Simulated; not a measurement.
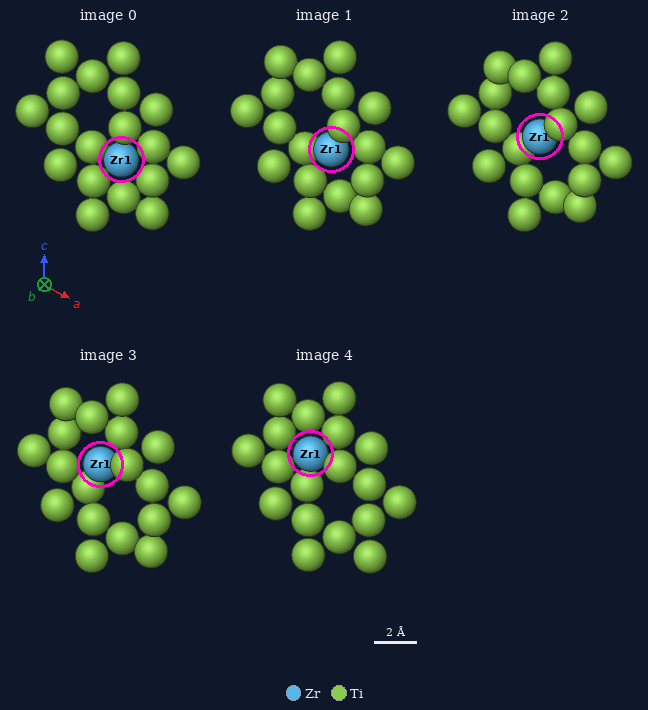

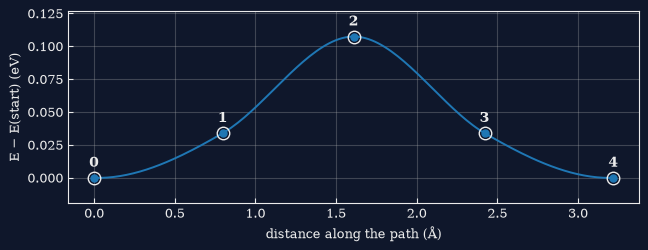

NEB run on a defect cell of composition ZrTi$_{14}$ (15 atoms in the cell). Images are numbered from 0 (start) to 4 (end). The picture is a spheres-only view of the atoms within 4.3 Å of the middle of the path, seen along the b axis. The moving atom is ringed, with any periodic copies.

Theory: DFT PBE, scalar-relativistic, plane waves, PAW. Run with plane-wave cutoff 420 eV; k-point mesh 4 × 4 × 4; Gaussian smearing 0.1 eV; 3 movable images; climbing image.

### Describe the mechanism and the energy profile.

The Zr atom travels furthest, 2.56 Å from end to end, along [−1 0 1], on a straight line. At the highest image its nearest neighbour (Ti) is 2.86 Å away, against 2.91 Å at the start, and the surrounding atoms stand up to 0.50 Å off the mean of their end positions. The barrier is about 0.107 eV in both directions, with image 2 at the top; the ends have the same energy. The band converged in 9 iterations, with a climbing image at the top.

Limits of the set-up: the periodic images lie only 7.1 Å apart, so the values are limited by the cell's size.

Cost: 10 min on 4 threads of Intel(R) Xeon(R) Platinum 8488C (Sapphire Rapids), on a shared host, peak memory 2.8 GiB.
